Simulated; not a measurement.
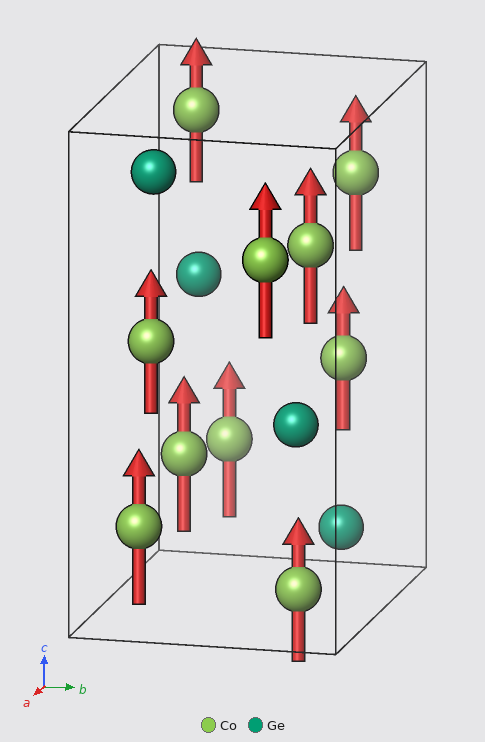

An orthographic spheres-only view of the structure, slightly off an axis. Atoms at the boundary of the simulation cell (the box) are drawn once for each face, edge or corner they touch. Arrows are the site magnetic moments above 0.25 μB; longer means larger, and red and blue are up and down (without spin-orbit coupling the axis itself is arbitrary).

This is the state reached for Co2Ge. All computed values are from DFT PBEsol, scalar-relativistic, plane waves, PAW. Settings: E_cut = 420 eV, 8×10×6 k-mesh, Gaussian smearing of 0.1 eV, collinear spins.

**Describe the spin arrangement.**

Ferromagnetic (within this cell). Site moments: 8 Co +0.3 to +0.5 μB. The net spin moment of the whole cell is 2.9 μB, including what lies between the atoms and on sites without an arrow.

It goes back to a structure listed in the Materials Project. The final geometry of a relaxation with the program, DFT PBEsol, scalar-relativistic, plane waves, PAW is shown.
